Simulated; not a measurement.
The structure in question:

```cif
data_structure
_symmetry_space_group_name_H-M 'F -4 3 m'
_symmetry_Int_Tables_number 216
_cell_length_a 7.0173
_cell_length_b 7.0173
_cell_length_c 7.0173
_cell_angle_alpha 90.000
_cell_angle_beta 90.000
_cell_angle_gamma 90.000
_cell_volume 345.55
loop_
_atom_site_label
_atom_site_type_symbol
_atom_site_symmetry_multiplicity
_atom_site_Wyckoff_symbol
_atom_site_fract_x
_atom_site_fract_y
_atom_site_fract_z
_atom_site_occupancy
Ca1 Ca 4 a 0.00000 0.50000 0.50000 1
Mg1 Mg 4 d 0.25000 0.25000 0.75000 1
Ni1 Ni 16 e 0.12426 0.87574 0.62426 1
```

Question: Before looking at a picture, describe the arrangement of atoms.

Answer: The solid is CaMgNi4. The lattice is face-centred cubic and the space group F-43m (No. 216). Content of the cell: 4 Ca, 4 Mg, 16 Ni (Z = 4). Ca is linked to twelve Ni and four Mg (2.91 Å to Ni, 3.04 Å to Mg). The Mg atoms are each bonded to twelve Ni and four Ca (2.91 Å to Ni, 3.04 Å to Ca). The coordination shell of Ni holds six Ni, three Mg and three Ca (2.47 to 2.50 Å to Ni, 2.91 Å to Mg, 2.91 Å to Ca). The bonds build a three-dimensional framework.

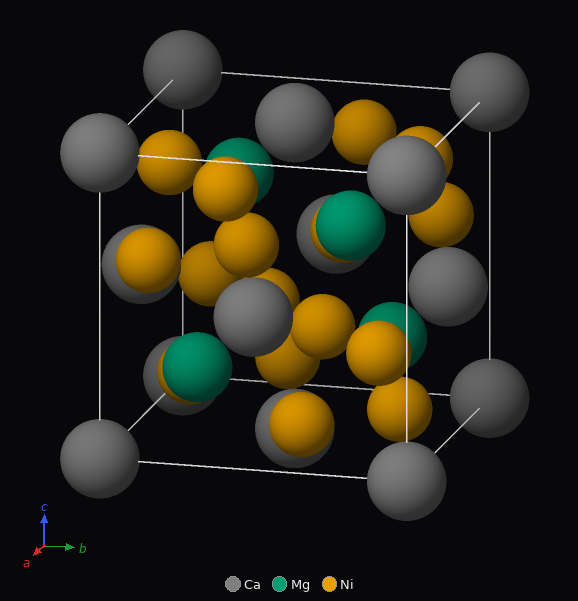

The crystal in a spheres-only representation, seen slightly off an axis. Lines trace the edges of the conventional unit cell.

It goes back to a structure listed in the Materials Project. Relaxation method: DFT PBE, scalar-relativistic, plane waves, PAW.

The PBE cell relaxation behind this (6 atoms in its input) needed 97 s on 2 threads of AMD EPYC (Zen 3), with a peak memory of 0.52 GiB. Command: `dft run input.yaml --threads 2 --pin off --max-ram 5120MiB --backend cpu --events-out ev --progress --plain --runs-dir out`. The host was shared, and the program was a development build.
